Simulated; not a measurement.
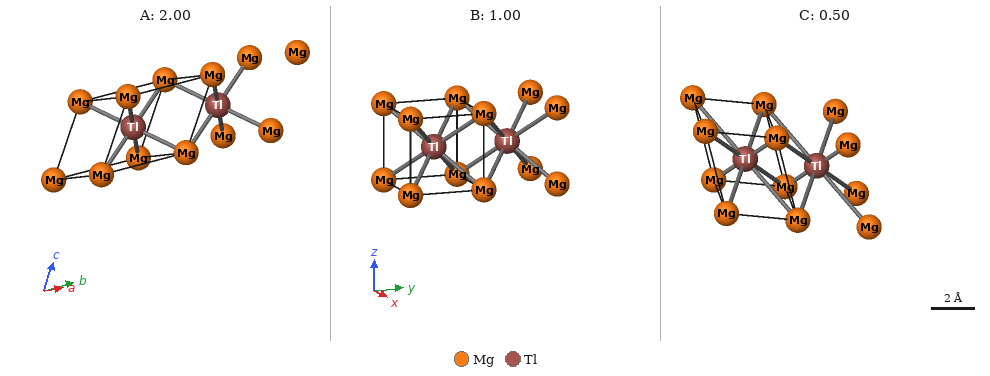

A scan of a crystal of MgTl (Pm-3m): the ratio of the cell's length along [111] to its lengths across, counted as 1 for the reference, is changed at fixed volume (a trigonal path), with the atoms kept at their fractional coordinates. x, y and z are the Cartesian axes of the input. A ball-and-stick model of the cell of the calculation, repeated 1 × 2 × 1 with one cell outlined, seen slightly off an axis.

Level of theory: DFT r2SCAN, scalar-relativistic, plane waves, PAW. Settings: plane-wave cutoff 500 eV; k-point mesh 14 × 14 × 14; occupations gaussian; smearing width 0.15 eV; no spin polarisation. Energies (free energies at the smearing named) are counted from the cell as listed in its source, which wasn't relaxed.

Question: Order these geometries by energy, lowest first.

Answer: Lowest first: B (the relative ratio 1.00, 0 meV/atom), A (the relative ratio 2.00, 223 meV/atom), C (the relative ratio 0.50, 3631 meV/atom). Over the whole scan: the lowest computed point lies at the relative ratio 1.00 (0 meV/atom). The distortion takes the space group from Pm-3m to R-3m, except for Fm-3m at 2.00. At the relative ratio 2.00 the cell of the drawing goes a 3.635 → 4.080 Å, b 3.635 → 4.080 Å, c 3.635 → 4.080 Å, α 90.0° → 60.0°, β 90.0° → 60.0°, γ 90.0° → 60.0°.

Time and hardware: 11 of the runs behind this (r2SCAN single point; inputs of 2 atoms) needed 6.5 to 24 s of wall time each (median 18 s), on one thread of Arm Neoverse V1 or virtual AMD Turin (Zen 5). Launch command: `dft run input.yaml --threads 1 --pin off --max-ram 2560MiB --backend cpu --events-out ev --progress --plain --runs-dir out`. The hosts were shared, and the program was a development build.
